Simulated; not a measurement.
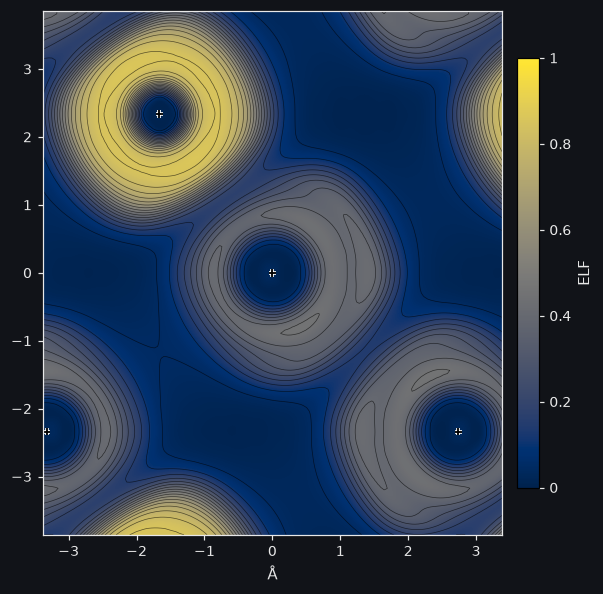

The electron localisation function on a plane through atoms (crosses mark nuclei in the plane).

Computed with an electronic-structure code, Kohn-Sham DFT of a periodic cell, HSE06 form with a typed share of exact exchange, built-in PAW.

Candidates:
A. SiTe₂, a = 3.80 Å, b = 3.80 Å, c = 7.08 Å, α = 90.00°, β = 90.00°, γ = 120.00°. Space group P-3m1; a structure from a database of computed crystals, not necessarily the ambient phase.
B. AlP, a = 5.45 Å, b = 5.45 Å, c = 5.45 Å, α = 90.00°, β = 90.00°, γ = 90.00°. Space group F-43m.
C. Tl₂S, a = 4.05 Å, b = 4.05 Å, c = 6.06 Å, α = 90.00°, β = 90.00°, γ = 120.00°. Space group P-3m1.

Which system is this?

Candidate C: Tl₂S on the (110) plane of the conventional cell, which holds Tl and S. Tl–S (2.87 Å): the ELF peaks at about 0.85 in the valence shell of S, 0.8 Å from its nucleus, and drops to about 0.15 between the two atoms.

Run times: 3 timed runs behind this (inputs of 2 to 3 atoms) took 8.4 to 33 s of wall time each, on 2 threads of Intel Xeon at 2.7 GHz. The hosts were shared, and the program was a development build.
